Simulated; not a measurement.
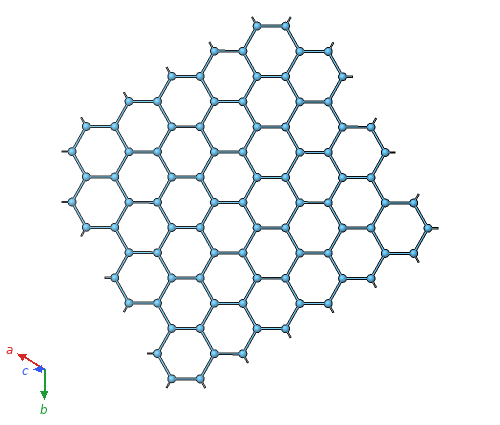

The picture shows a finite piece of the underlying net of a crystal structure, nodes on the atoms' positions. Nodes are coloured by topological kind. One layer is drawn. Short stubs are edges that leave the cut-out.

Describe the net.

Answer. A uninodal 3-connected, two-periodic (layers) net. It is the hcb net, known from graphene.

Give point symbol and coordination sequence.

Answer. 6^3, sequence 3, 6, 9, 12.

Where the net comes from. BN (space group P-6m2, No. 187). Coordinates: the end point of a relaxation with the program, DFT r2SCAN, scalar-relativistic, plane waves, PAW. Bonds are taken as B–N below 1.6 Å. The graph is simplified in the usual way: terminal and isolated atoms are pruned, two-connected atoms become edges. B and N are 3-connected nodes.

The r2SCAN cell relaxation behind this (4 atoms in its input) took 13 s (wall time) on one thread of Intel Xeon 6975P-C (Granite Rapids), with a peak memory of 0.49 GiB. The host was shared, so the time is rough. The program was a development build.
